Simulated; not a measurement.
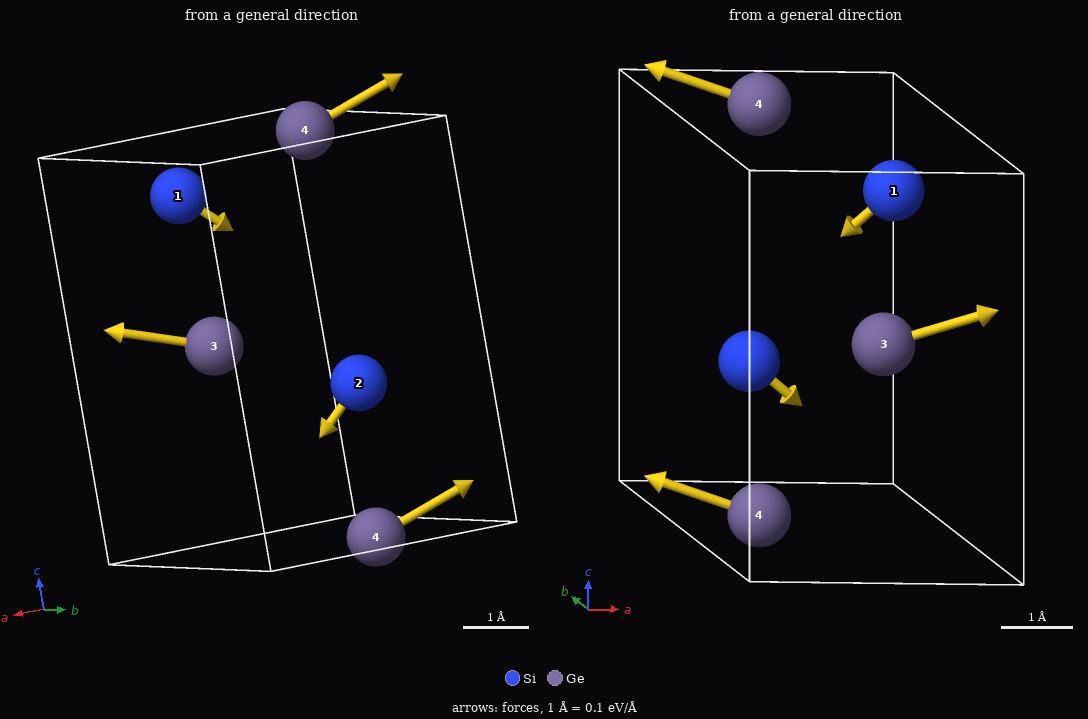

Crystal structure, spheres-only style, seen from two general directions. Thin lines show the simulation cell, with boundary atoms drawn in all their periodic places. The arrows are the computed forces on the atoms.

System: SiGe. All computed values are from the program, DFT r2SCAN, scalar-relativistic, plane waves, PAW. Settings: plane-wave cutoff 500 eV, a 12×12×4 sampling of the Brillouin zone, Gaussian smearing of 0.05 eV, no spin polarisation.

> Has this structure been optimised to equilibrium?

No. The atoms still feel forces of up to about 0.13 eV/Å, above a usual threshold of 0.01 to 0.03 eV/Å.

> Where is the maximum force, and how large is it?

Ge3 and Ge4, about 0.13 eV/Å.

> How big are the forces on each element on average?

Mean magnitudes: about Si 0.064 eV/Å, Ge 0.13 eV/Å.

The starting point was a structure listed in the Materials Project. The cell was then strained or its atoms displaced on purpose. The program was used for an electronic-structure calculation on it.

The r2SCAN single point behind this (4 atoms in its input) needed 30 s (wall time) on 2 threads of AMD EPYC 7R32 (Zen 2), with a peak memory of 0.84 GiB. The host was shared with other jobs. The program was a development build.
